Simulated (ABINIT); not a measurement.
# Te2W in ABINIT: band structure with SCAN

Aim: the band structure of Te2W with SCAN.

Program: ABINIT 10.8.3 (patched build). These are calculated values, not measurements. Logs are shortened: lines on timing, memory, paths and dates and some standing lists are left out, and cuts for length are marked. The log counts tension as positive stress, the text compression.

### Step 1. Starting point

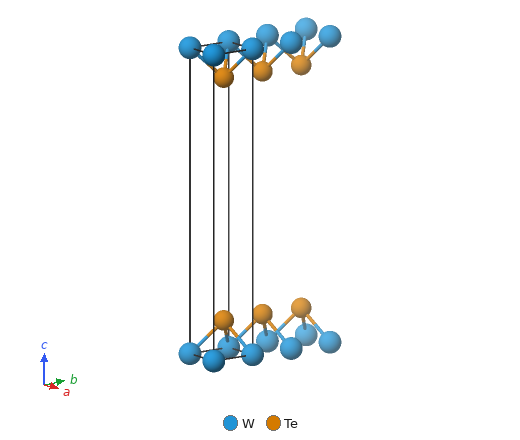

The structure, seen slightly off an axis (tungsten blue, tellurium orange).

### Step 2. Band structure, SCAN

run.abi reads:

```
# Datasets: ground state, then fixed potential
ndtset 2

# Pseudopotentials
pp_dirpath "./"
pseudos "W.GGA_PBE-JTH.xml, Te.GGA_PBE-JTH.xml"

# Structure
acell 3.560595159 3.560595159 17.38239018 Angstrom
rprim
     1.0000000000     0.0000000000     0.0000000000
    -0.5000000000     0.8660254038     0.0000000000
     0.0000000000     0.0000000000     1.0000000000
ntypat 2
znucl 74 52
natom 3
typat 1 2 2
xred
     0.0000000000     0.0000000000     0.0000000000
     0.3333333333     0.6666666667     0.1031668700
     0.3333333333     0.6666666667     0.8968331300

# Plane-wave basis
ecut 517.016339 eV
pawecutdg 38.0

# Exchange and correlation
ixc -263267
usekden 1
pawxcdev 0

# Bands and occupations
occopt 3
tsmear 0.00183747

# SCF cycle
nstep 100

# Output
iomode 3
prtwf 0
prteig 0
prtebands 0
enunit 1
prtden1 1
prtkden1 1

# Dataset 1
kptopt1 1
ngkpt1 9 9 2
nshiftk1 1
shiftk1 0.0 0.0 0.0
nband1 17
tolvrs1 1.0e-7

# Dataset 2: bands along G-M-K-G-A-L-H-A
iscf2 -2
getden2 1
getkden2 1
nband2 23
nbdbuf2 4
tolwfr2 1.0e-11
kptopt2 -7
ndivsm2 5
prteig2 1
kptbounds2
     0.0000000000     0.0000000000     0.0000000000
     0.5000000000     0.0000000000     0.0000000000
     0.3333333333     0.3333333333     0.0000000000
     0.0000000000     0.0000000000     0.0000000000
     0.0000000000     0.0000000000     0.5000000000
     0.5000000000     0.0000000000     0.5000000000
     0.3333333333     0.3333333333     0.5000000000
     0.0000000000     0.0000000000     0.5000000000
```

Potentials or basis: JTH PAW PBE v2.0.

Command:

```sh
> abinit run.abi > log 2>&1
```

run.abo:

```text
.Version 10.8.3 of ABINIT
 DATASET    1 : space group P-6 m 2 (#187); Bravais hP (primitive hexag.)
================================================================================
 Values of the parameters that define the memory need for DATASET  1.
     intxc =       0    ionmov =       0      iscf =      17    lmnmax =      18
     lnmax =       6     mgfft =     135  mpssoang =       3    mqgrid =    9116
     natom =       3  nloc_mem =       2    nspden =       1   nspinor =       1
    nsppol =       1      nsym =      12    n1xccc =       1    ntypat =       2
    occopt =       3   xclevel =       2
       mpw =        5148          nfft =      121500          nkpt =          24
 PAW method is used; the additional fine FFT grid is defined by:
   mgfftf=       192    nfftf =    307200
================================================================================
================================================================================

 DATASET    2 : space group P-6 m 2 (#187); Bravais hP (primitive hexag.)
================================================================================
 Values of the parameters that define the memory need for DATASET  2.
     intxc =       0    ionmov =       0      iscf =      -2    lmnmax =      18
     lnmax =       6     mgfft =     135  mpssoang =       3    mqgrid =    9116
     natom =       3  nloc_mem =       2    nspden =       1   nspinor =       1
    nsppol =       1      nsym =      12    n1xccc =       1    ntypat =       2
    occopt =       3   xclevel =       2
       mpw =        5168          nfft =      121500          nkpt =         160
 PAW method is used; the additional fine FFT grid is defined by:
   mgfftf=       192    nfftf =    307200
================================================================================
================================================================================

--------------------------------------------------------------------------------
------------- Echo of variables that govern the present computation ------------
--------------------------------------------------------------------------------
 -outvars: echo values of preprocessed input variables --------
            acell      6.7285496957E+00  6.7285496957E+00  3.2847956854E+01 Bohr
              amu      1.83850000E+02  1.27600000E+02
             ecut      1.90000000E+01 Hartree
           enunit           1
           getden1          0
           getden2          1
          getkden1          0
          getkden2          1
             iscf1         17
             iscf2         -2
                       outvar_i_n : Printing only first  50 k-points.
              ixc     -263267
           jdtset        1    2
[... 1641 lines left out ...]

 Mean square residual over all n,k,spin=   60.178E-13; max=  99.955E-13
 reduced coordinates (array xred) for    3 atoms
       0.000000000000      0.000000000000      0.000000000000
       0.333333333333      0.666666666667      0.103166870000
       0.333333333333      0.666666666667      0.896833130000

 cartesian coordinates (angstrom) at end:
    1      0.00000000000000     0.00000000000000     0.00000000000000
    2     -0.00000000000000     2.05571057356087     1.79328678798934
    3     -0.00000000000000     2.05571057356087    15.58910339201067
 length scales=  6.728549695743  6.728549695743 32.847956853869 bohr
              =  3.560595159000  3.560595159000 17.382390180000 angstroms
 Eigenvalues (   eV  ) for nkpt= 160  k points:
 kpt#   1, nband= 23, wtk=  1.00000, kpt=  0.0000  0.0000  0.0000 (reduced coord)
 -79.69427  -43.34474  -43.34474  -43.33184  -18.22263  -16.91124  -10.55960   -6.68239
  -6.59743   -6.59743   -5.64725   -5.64725   -5.16411   -1.41606   -1.41606   -1.14218
  -1.14218   -0.36938    0.32149    0.69939    1.66540    3.12835    3.51897
 kpt#   2, nband= 23, wtk=  1.00000, kpt=  0.0179  0.0000  0.0000 (reduced coord)
 -79.69426  -43.34509  -43.34482  -43.33178  -18.21778  -16.90817  -10.55403   -6.69080
  -6.61130   -6.59342   -5.65462   -5.64514   -5.16447   -1.43670   -1.40961   -1.18185
  -1.15255   -0.34792    0.32713    0.71616    1.67782    3.13329    3.55087
 kpt#   3, nband= 23, wtk=  1.00000, kpt=  0.0357  0.0000  0.0000 (reduced coord)
 -79.69422  -43.34613  -43.34507  -43.33158  -18.20324  -16.89899  -10.53739   -6.71551
  -6.65261   -6.58146   -5.67655   -5.63984   -5.16578   -1.49576   -1.39064   -1.28736
  -1.18315   -0.29502    0.34393    0.76387    1.71567    3.14807    3.64521
 kpt#   4, nband= 23, wtk=  1.00000, kpt=  0.0536  0.0000  0.0000 (reduced coord)
 -79.69417  -43.34786  -43.34549  -43.33126  -18.17908  -16.88374  -10.50978   -6.75522
  -6.72018   -6.56166   -5.71224   -5.63361   -5.16854   -1.58526   -1.43428   -1.36002
  -1.23254   -0.22933    0.37158    0.83535    1.78037    3.17251    3.79345
 kpt#   5, nband= 23, wtk=  1.00000, kpt=  0.0714  0.0000  0.0000 (reduced coord)
[... 609 lines left out ...]
  -6.71513   -6.56334   -5.71281   -5.63095   -5.16831   -1.57976   -1.42172   -1.36182
  -1.23165   -0.11484    0.05544    1.32439    1.53024    2.81786    3.77346
 kpt# 158, nband= 23, wtk=  1.00000, kpt=  0.0202  0.0202  0.5000 (reduced coord)
 -79.69423  -43.34608  -43.34506  -43.33159  -18.20402  -16.89948  -10.53828   -6.71421
  -6.65037   -6.58216   -5.67603   -5.63948   -5.16573   -1.49285   -1.39157   -1.28094
  -1.18208   -0.19020    0.02950    1.23331    1.50533    2.79784    3.63389
 kpt# 159, nband= 23, wtk=  1.00000, kpt=  0.0101  0.0101  0.5000 (reduced coord)
 -79.69426  -43.34507  -43.34482  -43.33178  -18.21797  -16.90830  -10.55426   -6.69047
  -6.61075   -6.59358   -5.65437   -5.64520   -5.16448   -1.43590   -1.40986   -1.17998
  -1.15217   -0.24912    0.01379    1.17637    1.49029    2.78619    3.54379
 kpt# 160, nband= 23, wtk=  1.00000, kpt=  0.0000  0.0000  0.5000 (reduced coord)
 -79.69427  -43.34474  -43.34474  -43.33184  -18.22263  -16.91124  -10.55959   -6.68240
  -6.59740   -6.59740   -5.64722   -5.64722   -5.16412   -1.41603   -1.41603   -1.14217
  -1.14217   -0.27244    0.00853    1.15701    1.48526    2.78235    3.51271

== END DATASET(S) ==============================================================
================================================================================

 -outvars: echo values of variables after computation  --------
            acell      6.7285496957E+00  6.7285496957E+00  3.2847956854E+01 Bohr
           etotal1     4.9631154525E-02
            fcart1    -0.0000000000E+00 -0.0000000000E+00 -0.0000000000E+00
                      -0.0000000000E+00 -0.0000000000E+00 -4.3872993560E-03
                      -0.0000000000E+00 -0.0000000000E+00  4.3872993560E-03
            rprim      1.0000000000E+00  0.0000000000E+00  0.0000000000E+00
                      -5.0000000000E-01  8.6602540380E-01  0.0000000000E+00
                       0.0000000000E+00  0.0000000000E+00  1.0000000000E+00
           strten1     2.7210515409E-05  2.7210515257E-05  3.0552120749E-05
                       0.0000000000E+00  0.0000000000E+00  0.0000000000E+00
           xangst      0.0000000000E+00  0.0000000000E+00  0.0000000000E+00
                      -3.7922009785E-16  2.0557105736E+00  1.7932867880E+00
                      -3.7922009785E-16  2.0557105736E+00  1.5589103392E+01
             xred      0.0000000000E+00  0.0000000000E+00  0.0000000000E+00
                       3.3333333333E-01  6.6666666667E-01  1.0316687000E-01
                       3.3333333333E-01  6.6666666667E-01  8.9683313000E-01
 Calculation completed.
```

Run time: 30 min. Hardware: 1 thread of Arm Neoverse V2, shared host; peak memory 0.52 GiB.

Results:

- Free energy: 1.3505 eV
- Largest force: 0.226 eV/Å
- Band gap on the k mesh: 1.07 eV, direct
- Band gap along the path: 1.07 eV, direct
- Valence electrons inside the program's atomic spheres: W 11.62; Te 3.18

Forces in eV/Å, atoms in the order of the input:
```
W    0.000  0.000  0.000
Te   0.000  0.000 -0.226
Te   0.000  0.000  0.226
```

Levels at the corners of the path, in eV from the valence-band top:
```
point  band 9  band 10  band 11  band 12  band 13  band 14  band 15  band 16  band 17  band 18
    Γ   -2.00    -2.00    -1.05    -1.05    -0.57     3.18     3.18     3.46     3.46     4.23
    M   -3.90    -2.64    -1.94    -1.09    -0.65     1.81     2.13     2.91     3.58     4.12
    K   -4.28    -3.48    -3.37    -2.04     0.00     1.07     2.20     2.96     4.41     4.65
    Γ   -2.00    -2.00    -1.05    -1.05    -0.57     3.18     3.18     3.46     3.46     4.23
    A   -2.00    -2.00    -1.05    -1.05    -0.57     3.18     3.18     3.46     3.46     4.33
    L   -3.90    -2.64    -1.94    -1.09    -0.65     1.81     2.13     2.91     3.58     4.12
    H   -4.28    -3.48    -3.37    -2.04     0.00     1.07     2.20     2.96     4.41     4.65
    A   -2.00    -2.00    -1.05    -1.05    -0.57     3.18     3.18     3.46     3.46     4.33
```

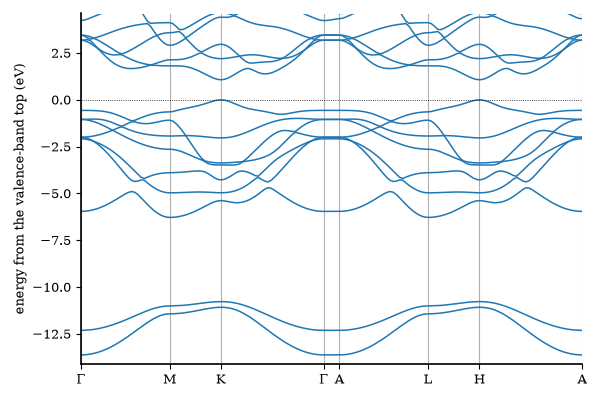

Bands along the path. Deeper bands lie below the picture.

Caveat: meta-GGAs are numerically delicate in the vacuum of a slab; totals of a meta-GGA on PAW files have another zero than those of a GGA; the PAW data sets were made with another functional, which shifts forces and pressure a little; spin-orbit coupling is left out, which moves the levels of the heavy elements.
